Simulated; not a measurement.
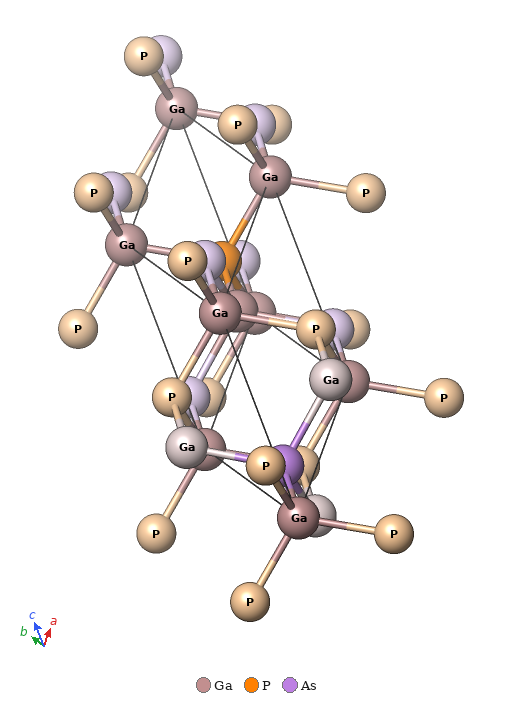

Drawn in the ball-and-stick manner and seen slightly off an axis. The edges of the simulation cell are marked. Bonded atoms from the next cells complete the picture, in fainter colours.

Input
```yaml
crystal:
  lattice:
    - [1.9881860892, 1.1478797738, 6.4973822958]
    - [-1.9881860892, 1.1478797738, 6.4973822958]
    - [0.0, -2.2957595476, 6.4973822958]
  atoms:
    - { symbol: Ga, position: [0.9974622476, 0.9974622476, 0.9974622476] }
    - { symbol: Ga, position: [0.5026286533, 0.5026286533, 0.5026286533] }
    - { symbol: P, position: [0.6250516901, 0.6250516901, 0.6250516901] }
    - { symbol: As, position: [0.124857399, 0.124857399, 0.124857399] }
basis:
  ecutwfc: 420
kpoints:
  mp_grid: { grid: [9, 9, 9] }
  band_path:
    path:
      - [[0.0, 0.0, 0.0], [-0.5, -0.5, -0.5], [-0.5, -0.1874744, -0.8125256]]
      - [[-0.1874744, 0.1874744, -0.5], [0.0, 0.0, -0.5], [0.0, 0.0, 0.0], [0.0, 0.3437372, -0.3437372]]
      - [[-0.3437372, 0.0, -0.6562628], [-0.5, 0.0, -0.5], [0.0, 0.0, 0.0]]
    npoints: 14
hamiltonian:
  xc: pbesol
scf:
  occupations: { method: gaussian, width: 0.02 }
  n_extra_bands: 10
output:
  forces: true
  stress: true
  eigenvalues: true
  populations: true
  dos: { projected: true, de: 0.02, nscf_kmesh: { grid: [14, 14, 14] } }
  bader: true
  write_density: true
  write_potential: true
  elf: true
  volumetric_format: npy
```
Run as:
```sh
dft run input.yaml --threads 1 --pin off --max-ram 2560MiB --backend cpu --events-out ev --progress --plain --runs-dir out
```

All computed values are from DFT PBEsol, scalar-relativistic, plane waves, PAW. Settings: a cutoff energy of 420 eV, k-points on a 9×9×9 grid, Gaussian smearing of 0.02 eV, no spin polarisation.

Q: Estimate the Bader charges.

A: Ga +0.68 to +0.76 e; As -0.66 e; P -0.78 e.

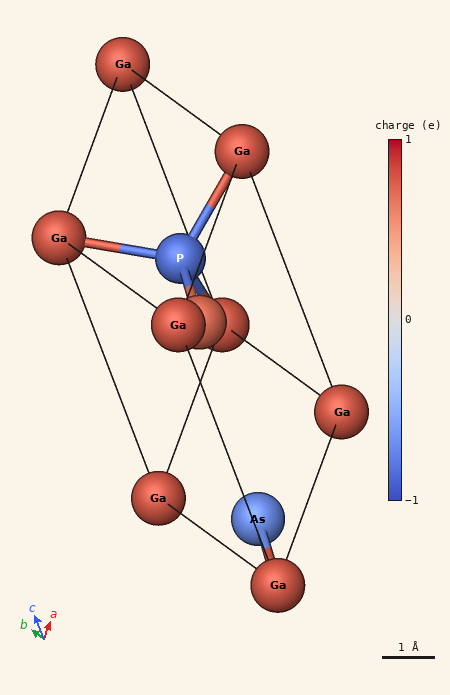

The atoms coloured by those charges.

Origin of the cell: a structure listed in the Materials Project. Earlier steps of the study may have refined or changed the cell and positions. It went into a calculation with the program.

Cost: the PBEsol single point behind this (4 atoms in its input) needed 2.7 min (wall time) on one thread of Arm Neoverse V1. The host was shared, and the program was a development build.
